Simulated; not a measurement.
Geometry relaxation of C (part 2 of 2)

C (slab, 6 atoms in the cell); DFT PBE+D3(BJ), scalar-relativistic, plane waves, PAW, PAW set soft_1, no spin polarisation; cutoff 420 eV, 12×9×1 k-mesh, Gaussian smearing of 0.05 eV. The structure derives from an entry of the Crystallography Open Database. The input holds or restrains some coordinates.

Geometry of the input (Å; fractional positions):
```
2.4656  0.0000  0.0000
-1.2328  3.3948  0.0000
0.0000  0.0000  18.9794
C  0.5000  0.0000  0.3688
C  0.0000  0.0000  0.4063
C  0.0000  0.0000  0.4813
C  0.5000  0.0000  0.5187
C  0.5000  0.0000  0.5937
C  0.0000  0.0000  0.6312
```

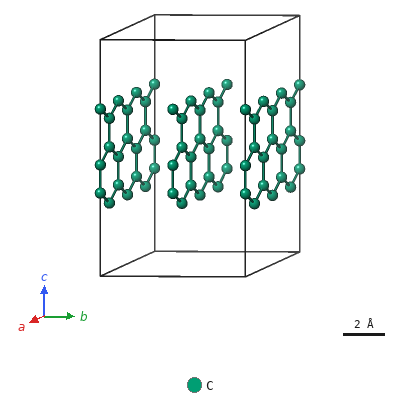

*The geometry at step 2 of the log (ball-and-stick view of the 3 × 2 repeat of the cell, with the vacuum cut short, seen slightly off an axis).*

**Output, continued**
```
SCF iter   1: F=—  HF=-1499.834045 eV  |F-HF|=—  |Δ(HF+E_count)|=         —  Δρ=1.74e-3  dr2=2.45e-2  ethr=1.77e-3  p=0.020 e·Å  D=2.33e-2 V/Å  ΔV_dip=-0.44 eV  dr2_dipole=1.07e-2  V_vac-E_F(+/−)=6.50/6.94 eV  ⟨swp⟩=1.7  Hψ=1908  notcnv=0  defer=44
efield: sawtooth ramp at fractional position 0.9800 (handed on by an earlier solve), width 0.0400; the density the first Hamiltonian is built on has a dipole p = 0.020 e·Å; the dipole correction subtracts the counter field D = 2.33e-2 V/Å, which shifts the + side's vacuum level by -0.44 eV against the − side's; the planar-averaged density in the ramp window peaks in size at 1.5e-6 e/Å³
preconditioner: auto → LDOS  [metal: Δε(μ)=0.015 eV  Ē_g=13.252 eV  σ=0.050 eV  W_gap=0.17  n_scr=22 (ndim 8)  ℏωp=14.4 eV  f_vac=0.575  D(μ)=5.55/eV (n_scr^D=36)  β→1.0]
SCF iter   2: F=—  HF=-1499.833151 eV  |F-HF|=—  |Δ(HF+E_count)|=   8.93e-4  Δρ=8.29e-4  dr2=1.35e-3  ethr=1.02e-4  p=0.023 e·Å  D=2.60e-2 V/Å  ΔV_dip=-0.49 eV  dr2_dipole=2.79e-4  V_vac-E_F(+/−)=6.45/6.94 eV  ⟨swp⟩=1.7  Hψ=1528  notcnv=0  defer=71
SCF iter   3: F=—  HF=-1499.832958 eV  |F-HF|=—  |Δ(HF+E_count)|=   1.93e-4  Δρ=4.35e-4  dr2=3.61e-4  ethr=5.63e-6  p=0.023 e·Å  D=2.64e-2 V/Å  ΔV_dip=-0.50 eV  dr2_dipole=5.41e-5  V_vac-E_F(+/−)=6.44/6.94 eV  ⟨swp⟩=2.0  Hψ=1673  notcnv=0  defer=71
SCF iter   4: F=—  HF=-1499.832915 eV  |F-HF|=—  |Δ(HF+E_count)|=   4.28e-5  Δρ=1.42e-4  dr2=7.36e-5  ethr=1.50e-6  p=0.023 e·Å  D=2.65e-2 V/Å  ΔV_dip=-0.50 eV  dr2_dipole=1.91e-5  V_vac-E_F(+/−)=6.44/6.94 eV  ⟨swp⟩=2.4  Hψ=1538  notcnv=0  defer=71
SCF iter   5: F=—  HF=-1499.832914 eV  |F-HF|=—  |Δ(HF+E_count)|=   1.43e-6  Δρ=7.10e-5  dr2=1.61e-5  ethr=3.07e-7  p=0.023 e·Å  D=2.66e-2 V/Å  ΔV_dip=-0.51 eV  dr2_dipole=3.68e-6  V_vac-E_F(+/−)=6.44/6.94 eV  ⟨swp⟩=1.3  Hψ=963  notcnv=0  defer=71
SCF iter   6: F=-1499.832907 eV  HF=-1499.832915 eV  |F-HF|=7.49e-6  |Δ(HF+E_count)|=   7.09e-7  Δρ=2.84e-5  dr2=5.78e-6  ethr=4.46e-8  p=0.023 e·Å  D=2.67e-2 V/Å  ΔV_dip=-0.51 eV  dr2_dipole=2.40e-6  V_vac-E_F(+/−)=6.43/6.94 eV  ⟨swp⟩=11.3  Hψ=5107  notcnv=0
SCF 4 converged in 6 iterations: F = -1499.832907 eV  dr2 = 5.78e-6
  greatest PAW one-centre occupation: 0.699 electrons in one spin orbital (limit 2), on the C atom at site 5 (counted from 0), in its partial waves of l = 0
relax step   4: F+E_penalty+E_count = -1499.83290709 eV  Δ(F+E_penalty+E_count) = -2.612e-3 eV  max|allowed force component| = 7.159e-2 eV/Å  Δτ_max = 0.0090 Å  (6 SCF iters, dr2 threshold 1.07e-5 eV, accepted)
SCF iter   1: F=—  HF=-1499.833169 eV  |F-HF|=—  |Δ(HF+E_count)|=         —  Δρ=1.03e-3  dr2=1.06e-2  ethr=8.36e-4  p=0.023 e·Å  D=2.67e-2 V/Å  ΔV_dip=-0.51 eV  dr2_dipole=4.76e-3  V_vac-E_F(+/−)=6.43/6.93 eV  ⟨swp⟩=1.8  Hψ=1942  notcnv=0  defer=43
efield: sawtooth ramp at fractional position 0.9800 (handed on by an earlier solve), width 0.0400; the density the first Hamiltonian is built on has a dipole p = 0.023 e·Å; the dipole correction subtracts the counter field D = 2.67e-2 V/Å, which shifts the + side's vacuum level by -0.51 eV against the − side's; the planar-averaged density in the ramp window peaks in size at 6.0e-7 e/Å³
preconditioner: auto → LDOS  [metal: Δε(μ)=0.014 eV  Ē_g=13.262 eV  σ=0.050 eV  W_gap=0.15  n_scr=22 (ndim 8)  ℏωp=14.4 eV  f_vac=0.576  D(μ)=5.56/eV (n_scr^D=36)  β→1.0]
SCF iter   2: F=—  HF=-1499.832894 eV  |F-HF|=—  |Δ(HF+E_count)|=   2.75e-4  Δρ=2.63e-4  dr2=1.96e-4  ethr=4.41e-5  p=0.025 e·Å  D=2.79e-2 V/Å  ΔV_dip=-0.53 eV  dr2_dipole=3.26e-5  V_vac-E_F(+/−)=6.41/6.94 eV  ⟨swp⟩=1.6  Hψ=1481  notcnv=0  defer=72
SCF iter   3: F=—  HF=-1499.832924 eV  |F-HF|=—  |Δ(HF+E_count)|=   2.94e-5  Δρ=1.30e-4  dr2=8.05e-5  ethr=8.16e-7  p=0.025 e·Å  D=2.81e-2 V/Å  ΔV_dip=-0.53 eV  dr2_dipole=1.05e-5  V_vac-E_F(+/−)=6.41/6.94 eV  ⟨swp⟩=2.2  Hψ=1481  notcnv=0  defer=72
SCF iter   4: F=—  HF=-1499.832917 eV  |F-HF|=—  |Δ(HF+E_count)|=   7.32e-6  Δρ=6.20e-5  dr2=1.59e-5  ethr=3.35e-7  p=0.025 e·Å  D=2.82e-2 V/Å  ΔV_dip=-0.53 eV  dr2_dipole=4.49e-7  V_vac-E_F(+/−)=6.40/6.94 eV  ⟨swp⟩=1.0  Hψ=942  notcnv=0  defer=72
SCF iter   5: F=—  HF=-1499.832917 eV  |F-HF|=—  |Δ(HF+E_count)|=   4.08e-7  Δρ=2.59e-5  dr2=1.28e-6  ethr=6.64e-8  p=0.025 e·Å  D=2.82e-2 V/Å  ΔV_dip=-0.54 eV  dr2_dipole=1.12e-10  V_vac-E_F(+/−)=6.40/6.94 eV  ⟨swp⟩=2.5  Hψ=1484  notcnv=0  defer=72
SCF iter   6: F=—  HF=-1499.832917 eV  |F-HF|=—  |Δ(HF+E_count)|=   1.61e-7  Δρ=8.79e-6  dr2=2.77e-7  ethr=5.33e-9  p=0.025 e·Å  D=2.82e-2 V/Å  ΔV_dip=-0.54 eV  dr2_dipole=3.17e-9  V_vac-E_F(+/−)=6.40/6.94 eV  ⟨swp⟩=2.6  Hψ=1619  notcnv=0  defer=72
SCF iter   7: F=-1499.832917 eV  HF=-1499.832917 eV  |F-HF|=1.59e-8  |Δ(HF+E_count)|=   1.19e-7  Δρ=2.82e-6  dr2=2.74e-8  ethr=4.17e-10  p=0.025 e·Å  D=2.82e-2 V/Å  ΔV_dip=-0.54 eV  dr2_dipole=4.37e-9  V_vac-E_F(+/−)=6.40/6.94 eV  ⟨swp⟩=11.1  Hψ=5005  notcnv=0
SCF 5 converged in 7 iterations: F = -1499.832917 eV  dr2 = 2.74e-8
relax step   5: F+E_penalty+E_count = -1499.83291722 eV  Δ(F+E_penalty+E_count) = -1.013e-5 eV  max|allowed force component| = 5.895e-2 eV/Å  Δτ_max = 0.0080 Å  (7 SCF iters, accepted)
SCF iter   1: F=—  HF=-1499.833103 eV  |F-HF|=—  |Δ(HF+E_count)|=         —  Δρ=5.09e-4  dr2=2.21e-3  ethr=1.35e-4  p=0.025 e·Å  D=2.82e-2 V/Å  ΔV_dip=-0.54 eV  dr2_dipole=9.65e-4  V_vac-E_F(+/−)=6.41/6.94 eV  ⟨swp⟩=1.8  Hψ=1942  notcnv=0  defer=44
efield: sawtooth ramp at fractional position 0.9800 (handed on by an earlier solve), width 0.0400; the density the first Hamiltonian is built on has a dipole p = 0.025 e·Å; the dipole correction subtracts the counter field D = 2.82e-2 V/Å, which shifts the + side's vacuum level by -0.54 eV against the − side's; the planar-averaged density in the ramp window peaks in size at 5.7e-7 e/Å³
preconditioner: auto → LDOS  [metal: Δε(μ)=0.015 eV  Ē_g=13.247 eV  σ=0.050 eV  W_gap=0.16  n_scr=22 (ndim 8)  ℏωp=14.4 eV  f_vac=0.575  D(μ)=5.70/eV (n_scr^D=36)  β→1.0]
SCF iter   2: F=—  HF=-1499.833032 eV  |F-HF|=—  |Δ(HF+E_count)|=   7.09e-5  Δρ=1.36e-4  dr2=4.66e-5  ethr=9.22e-6  p=0.024 e·Å  D=2.78e-2 V/Å  ΔV_dip=-0.53 eV  dr2_dipole=5.85e-6  V_vac-E_F(+/−)=6.41/6.94 eV  ⟨swp⟩=1.5  Hψ=1471  notcnv=0  defer=62
SCF iter   3: F=—  HF=-1499.833036 eV  |F-HF|=—  |Δ(HF+E_count)|=   3.92e-6  Δρ=8.04e-5  dr2=3.42e-5  ethr=1.94e-7  p=0.024 e·Å  D=2.77e-2 V/Å  ΔV_dip=-0.53 eV  dr2_dipole=7.47e-6  V_vac-E_F(+/−)=6.41/6.94 eV  ⟨swp⟩=2.0  Hψ=1470  notcnv=0  defer=62
SCF iter   4: F=—  HF=-1499.833035 eV  |F-HF|=—  |Δ(HF+E_count)|=   1.44e-6  Δρ=2.83e-5  dr2=3.27e-6  ethr=1.42e-7  p=0.024 e·Å  D=2.77e-2 V/Å  ΔV_dip=-0.52 eV  dr2_dipole=3.09e-8  V_vac-E_F(+/−)=6.41/6.94 eV  ⟨swp⟩=1.2  Hψ=997  notcnv=0  defer=62
SCF iter   5: F=—  HF=-1499.833036 eV  |F-HF|=—  |Δ(HF+E_count)|=   1.01e-6  Δρ=1.24e-5  dr2=5.90e-7  ethr=1.36e-8  p=0.024 e·Å  D=2.76e-2 V/Å  ΔV_dip=-0.52 eV  dr2_dipole=6.67e-8  V_vac-E_F(+/−)=6.41/6.94 eV  ⟨swp⟩=2.1  Hψ=1215  notcnv=0  defer=62
iter 6 did not close the SCF: its close was put off until two iterations running show no level that it waits for move by more than its bar (scf_convergence_deferred on its scf_iter line)
SCF iter   6: F=-1499.833036 eV  HF=-1499.833036 eV  |F-HF|=8.67e-9  |Δ(HF+E_count)|=   4.98e-8  Δρ=5.31e-6  dr2=6.87e-8  ethr=4.17e-10  p=0.024 e·Å  D=2.76e-2 V/Å  ΔV_dip=-0.52 eV  dr2_dipole=4.49e-9  V_vac-E_F(+/−)=6.41/6.94 eV  ⟨swp⟩=8.7  Hψ=5302  notcnv=0
iter 7 did not close the SCF: its close was put off until two iterations running show no level that it waits for move by more than its bar (scf_convergence_deferred on its scf_iter line)
SCF iter   7: F=-1499.833036 eV  HF=-1499.833036 eV  |F-HF|=6.57e-9  |Δ(HF+E_count)|=   4.51e-8  Δρ=2.15e-6  dr2=1.93e-8  ethr=2.86e-10  p=0.024 e·Å  D=2.76e-2 V/Å  ΔV_dip=-0.52 eV  dr2_dipole=4.64e-9  V_vac-E_F(+/−)=6.41/6.94 eV  ⟨swp⟩=4.4  Hψ=4400  notcnv=0
SCF iter   8: F=-1499.833036 eV  HF=-1499.833036 eV  |F-HF|=5.82e-10  |Δ(HF+E_count)|=   1.13e-8  Δρ=7.29e-7  dr2=2.46e-9  ethr=8.04e-11  p=0.024 e·Å  D=2.76e-2 V/Å  ΔV_dip=-0.52 eV  dr2_dipole=7.46e-10  V_vac-E_F(+/−)=6.41/6.94 eV  ⟨swp⟩=4.7  Hψ=3816  notcnv=0
SCF 6 converged in 8 iterations: F = -1499.833036 eV  dr2 = 2.46e-9
relax step   6: F+E_penalty+E_count = -1499.83303567 eV  Δ(F+E_penalty+E_count) = -1.184e-4 eV  max|allowed force component| = 4.558e-4 eV/Å  Δτ_max = 0.0042 Å  (8 SCF iters, accepted)
SCF converged after 8 iterations
Free energy (F): -1499.833036 eV
Harris-Foulkes:  -1499.833036 eV  (|F-HF|=5.82e-10)
Internal energy: -1499.825953 eV  (E = F + TS)
E sigma→0 (E₀):  -1499.829494 eV
Entropy (-TS):   -0.007083 eV (-1.181 meV/atom)
Fermi energy:    -2.262701 eV
Dipole field:    D = 0.027681 V/Å  (p = 0.024302 e·Å, saw-weighted, corrected)
Work function:   Φ+ = 6.4142 eV   Φ− = 6.9395 eV
Levels:          The Fermi level and band energies are counted from a zero that moves with the ramp; work functions are not
--- Per-component energies (eV) ---
  E_band       = -247.120757
  E_kinetic    = 518.868907
  E_local      = -9620.760264  (includes V_loc(G=0)·N_el)
  E_nonlocal   = 143.498187
  E_hartree    = 4548.956119
  E_xc         = -277.281867
  E_vxc        = -340.864947  (∫ρ·V_xc dr)
  E_paw        = -599.524961  (= ΣΔE_a)
  E_vpaw       = -45.778660  (= ΣTr[D̂ρ^β])
  E_aug_tail   = 0.000094  (compensation charges beyond the density's cutoff)
  E_efield     = 0.000336  (sawtooth field / dipole correction)
  E_vefield    = 0.001921  (∫n·V_field dr)
  E_ewald      = 3787.120413
  E_disp       = -0.702918  (pairwise vdW)
  E_smearing   = -0.007083  (= −TS)
  E_closure    = -0.000000  (closes the sum)
  Σ components = -1499.833036   (vs F -1499.833036, Δ=0.00e0)
--- Forces (eV/Å), atoms counted from 1 ---
  atom   1  C      0.00000000     0.00000000     1.86171400
  atom   2  C      0.00000000     0.00000000    -3.43109756
  atom   3  C      0.00000000     0.00000000     1.57009980
  atom   4  C      0.00000000     0.00000000    -0.00035380
  atom   5  C      0.00000000     0.00000000    -0.00045577
  atom   6  C      0.00000000     0.00000000     0.00007861
  max |Σ_I F_I| component: 1.47e-5 eV/Å
--- Band table (eV; the first three rows and the last of 55) ---
  k-point 0: bands = ["-21.0831", "-19.3731", "-17.0109", "-12.5587", "-8.5062", "-8.1959", "-8.0003", "-7.0240", "-6.3298", "-5.5251", "-4.4453", "-2.7748", "-1.7903", "2.4748", "2.9927", "3.8117", "4.2806", "4.8906"]
  k-point 1: bands = ["-21.0539", "-19.3458", "-16.9851", "-12.5392", "-8.4932", "-8.2481", "-8.2011", "-7.0287", "-6.5648", "-5.5294", "-4.6506", "-2.7244", "-1.7382", "2.2739", "3.5367", "3.9571", "4.4479", "5.2323"]
  k-point 2: bands = ["-20.9780", "-19.2749", "-16.9183", "-12.4890", "-8.8331", "-8.4412", "-8.2143", "-7.1056", "-7.0404", "-5.5402", "-5.1279", "-2.6010", "-1.6156", "1.8040", "4.3056", "4.8488", "4.9809", "5.2058"]
  k-point 54: bands = ["-16.8054", "-16.7247", "-15.1194", "-14.8960", "-13.1262", "-13.0700", "-9.3843", "-9.2184", "-4.5393", "-4.2496", "-2.7259", "-2.5619", "-1.7472", "-1.3205", "0.0436", "0.6025", "6.7648", "7.4724"]
--- Relaxed structure (6 steps of the walk, 6 accepted, 0 SCFs on fresh bases) ---
  F+E_penalty+E_count = -1499.83303567 eV   max|allowed force component| = 4.558e-4 eV/Å
  atoms:
    - { symbol: C, position: [0.5000000000000001, 4.0389678347315804e-28, 0.36882137870000004] }
    - { symbol: C, position: [0.0, 0.0, 0.40628856050000006] }
    - { symbol: C, position: [0.0, 0.0, 0.4812664091000001] }
    - { symbol: C, position: [0.5000000000000001, 4.0389678347315804e-28, 0.5178320597086906] }
    - { symbol: C, position: [0.5000000000000001, 4.0389678347315804e-28, 0.5963084560928142] }
    - { symbol: C, position: [0.0, 0.0, 0.6288893115853927] }
```

**Trajectory as extended XYZ (Å, eV, eV/Å), 6 frames, from step=1 to step=6**
```
6
Lattice="2.4656 0.0000 0.0000 -1.2328 3.3948 0.0000 0.0000 0.0000 18.9794" Properties=species:S:1:pos:R:3:forces:R:3 step=1 energy=-1499.71410
C     1.2328    0.0000    7.0000    0.0000   0.0000   1.8177
C     0.0000    0.0000    7.7111    0.0000   0.0000  -3.0880
C     0.0000    0.0000    9.1341    0.0000   0.0000   1.4889
C     1.2328    0.0000    9.8452    0.0000   0.0000  -1.4890
C     1.2328    0.0000   11.2683    0.0000   0.0000   3.0892
C     0.0000    0.0000   11.9794    0.0000   0.0000  -1.8192
6
Lattice="2.4656 0.0000 0.0000 -1.2328 3.3948 0.0000 0.0000 0.0000 18.9794" Properties=species:S:1:pos:R:3:forces:R:3 step=2 energy=-1499.78328
C     1.2328    0.0000    7.0000    0.0000   0.0000   1.7625
C     0.0000    0.0000    7.7111    0.0000   0.0000  -3.1019
C     0.0000    0.0000    9.1341    0.0000   0.0000   1.5239
C     1.2328    0.0000    9.8414    0.0000   0.0000  -0.9376
C     1.2328    0.0000   11.2861    0.0000   0.0000   1.8624
C     0.0000    0.0000   11.9652    0.0000   0.0000  -1.1082
6
Lattice="2.4656 0.0000 0.0000 -1.2328 3.3948 0.0000 0.0000 0.0000 18.9794" Properties=species:S:1:pos:R:3:forces:R:3 step=3 energy=-1499.83029
C     1.2328    0.0000    7.0000    0.0000   0.0000   1.8337
C     0.0000    0.0000    7.7111    0.0000   0.0000  -3.3352
C     0.0000    0.0000    9.1341    0.0000   0.0000   1.5630
C     1.2328    0.0000    9.8320    0.0000   0.0000  -0.2496
C     1.2328    0.0000   11.3094    0.0000   0.0000   0.4138
C     0.0000    0.0000   11.9412    0.0000   0.0000  -0.2234
6
Lattice="2.4656 0.0000 0.0000 -1.2328 3.3948 0.0000 0.0000 0.0000 18.9794" Properties=species:S:1:pos:R:3:forces:R:3 step=4 energy=-1499.83291
C     1.2328    0.0000    7.0000    0.0000   0.0000   1.8581
C     0.0000    0.0000    7.7111    0.0000   0.0000  -3.4190
C     0.0000    0.0000    9.1341    0.0000   0.0000   1.5899
C     1.2328    0.0000    9.8288    0.0000   0.0000   0.0058
C     1.2328    0.0000   11.3184    0.0000   0.0000   0.0377
C     0.0000    0.0000   11.9398    0.0000   0.0000  -0.0716
6
Lattice="2.4656 0.0000 0.0000 -1.2328 3.3948 0.0000 0.0000 0.0000 18.9794" Properties=species:S:1:pos:R:3:forces:R:3 step=5 energy=-1499.83292
C     1.2328    0.0000    7.0000    0.0000   0.0000   1.8634
C     0.0000    0.0000    7.7111    0.0000   0.0000  -3.4367
C     0.0000    0.0000    9.1341    0.0000   0.0000   1.5351
C     1.2328    0.0000    9.8274    0.0000   0.0000  -0.0249
C     1.2328    0.0000   11.3153    0.0000   0.0000   0.0042
C     0.0000    0.0000   11.9317    0.0000   0.0000   0.0590
6
Lattice="2.4656 0.0000 0.0000 -1.2328 3.3948 0.0000 0.0000 0.0000 18.9794" Properties=species:S:1:pos:R:3:forces:R:3 step=6 energy=-1499.83304
C     1.2328    0.0000    7.0000    0.0000   0.0000   1.8617
C     0.0000    0.0000    7.7111    0.0000   0.0000  -3.4311
C     0.0000    0.0000    9.1341    0.0000   0.0000   1.5701
C     1.2328    0.0000    9.8281    0.0000   0.0000  -0.0004
C     1.2328    0.0000   11.3176    0.0000   0.0000  -0.0005
C     0.0000    0.0000   11.9359    0.0000   0.0000   0.0001
```

**Summary**

- outcome: converged under the restraints of the input
- electrons treated: 24
- free energy: −1499.8330 eV
- work function, top face: 6.41 eV
- work function, bottom face: 6.94 eV
- Fermi energy: −2.263 eV
- gap on the k-point mesh: none (metallic)
- final volume: 158.86 Å³
- work function (upper face): 6.41 eV
- largest force (length of the vector) at the end, held atoms and coordinates included: 3.431 eV/Å
- hardware: 2 threads of Arm Neoverse N1, 98 GiB of memory available, shared host
- wall time: 93 s (CPU time 3.1 min)
- peak memory: 0.43 GiB

The program warns: the k-point mesh lowers the symmetry that the run can use.
